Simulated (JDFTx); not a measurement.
**A series of single points on Na**

System: Na (Im-3m, 1 atom in the cell).
Method: Kohn-Sham DFT of a periodic cell, PBE, PseudoDojo-SR-PBE-0.5-standard, no spin polarisation (JDFTx 1.7.0 (patched build)).

The 7 runs differ only in the geometry, by an even scaling of the cell at fixed fractional positions. The structure derives from an entry of the Crystallography Open Database.

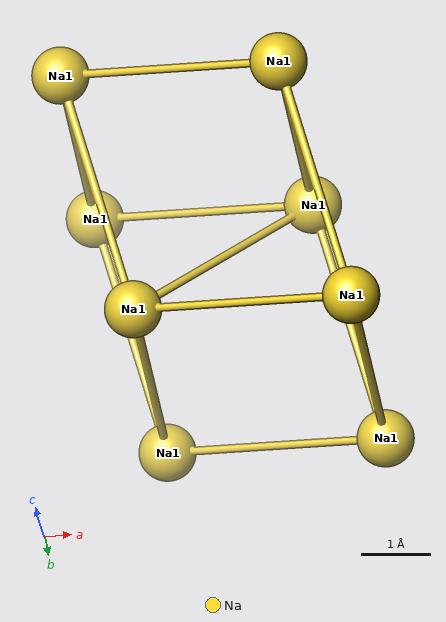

Figure 1. The structure of run 4 (ball-and-stick view of the cell of the calculation, seen at an oblique angle; atoms are numbered from 1 in the order of the input).

## Input of run 4
```
lattice \
   -4.0459036328     4.0459036328     4.0459036328 \
    4.0459036328    -4.0459036328     4.0459036328 \
    4.0459036328     4.0459036328    -4.0459036328
coords-type Lattice
ion Na     0.0000000000     0.0000000000     0.0000000000 1

ion-species pseudo/Na.upf
elec-cutoff 44
elec-ex-corr gga-PBE
kpoint-folding 9 9 9
elec-smearing Fermi 0.0018374661
elec-n-bands 10
electronic-SCF nIterations 100 energyDiffThreshold 1e-08
electronic-minimize nIterations 30 energyDiffThreshold 1e-7
forces-output-coords Cartesian

dump-name run.$VAR
dump End Ecomponents EigStats BandEigs Kpoints Forces Stress
```

Command:
```bash
jdftx -c 1 -i Na.in -o Na.out
```

Lattice vectors (Å) and fractional positions of run 4:
```
  -2.141000    2.141000    2.141000
   2.141000   -2.141000    2.141000
   2.141000    2.141000   -2.141000
Na  0.000000  0.000000  0.000000
```

Run 3 differs from it as follows:
```diff
-   -4.0459036328     4.0459036328     4.0459036328 \
-    4.0459036328    -4.0459036328     4.0459036328 \
-    4.0459036328     4.0459036328    -4.0459036328
+   -4.0187490989     4.0187490989     4.0187490989 \
+    4.0187490989    -4.0187490989     4.0187490989 \
+    4.0187490989     4.0187490989    -4.0187490989
```

## Results, with one run withheld

| run | volume per atom (Å³) | free energy per atom, from the lowest run given (meV) | pressure (GPa) |
| --- | --- | --- | --- |
| 1 | 36.901 | 0.00 | 0.01 |
| 2 | 37.686 | 0.31 | −0.15 |
| 3 | 38.471 | ? | ? |
| 4 | 39.256 | 3.09 | −0.42 |
| 5 | 40.041 | 5.42 | −0.54 |
| 6 | 40.827 | 8.31 | −0.65 |
| 7 | 41.612 | 11.70 | −0.74 |

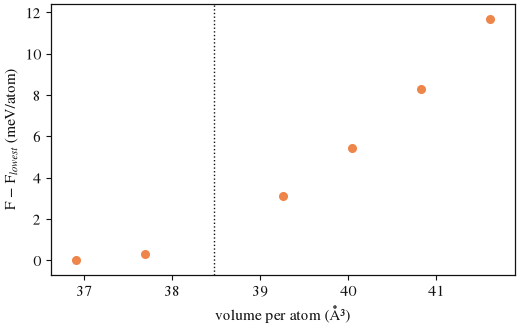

Figure 2. Free energy per atom of the runs given; the dotted line marks run 3.

What should run 3 give?

A cubic polynomial in V^(−2/3) (the Birch–Murnaghan form), fitted to the 6 runs given, misses them by under 0.01 meV per atom. With x = V^(−2/3) − 0.08647 Å⁻², it reads F = 3.2773 − 1819.8 x + 2.5418e+05 x² − 5.2932e+05 x³ (meV per atom). At run 3 it gives 1.36 meV per atom, and the run itself gives 1.36. The slope of the fit gives a pressure −dF/dV of −0.29 GPa there, and the run prints −0.29 GPa. The fit has its minimum at 36.981 Å³ per atom, where V d²F/dV² gives 7.77 GPa: the bulk modulus at this level, since symmetry fixes the shape and the positions.

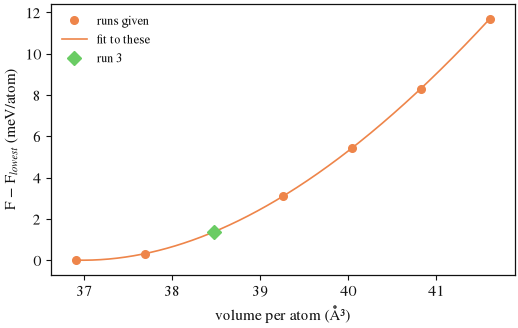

Figure 3. The fit and the withheld run.

## Some lines of the output (run 3)
```
[...]
unit cell volume = 259.617
     Etot =      -45.7141326655291707
        F =      -45.7142521412289753
	HOMO-LUMO gap: +0.007133
	Optical gap  : +0.130852 at state 22 ( [ +0.111111 +0.444444 -0.333333 ] spin 0 )
```

Time and hardware: 7 timed runs behind this (PBE equation of state) needed 38 to 42 s of wall time each (median 41 s), on one thread of Arm Neoverse V1. The hosts were shared, so the times are rough.
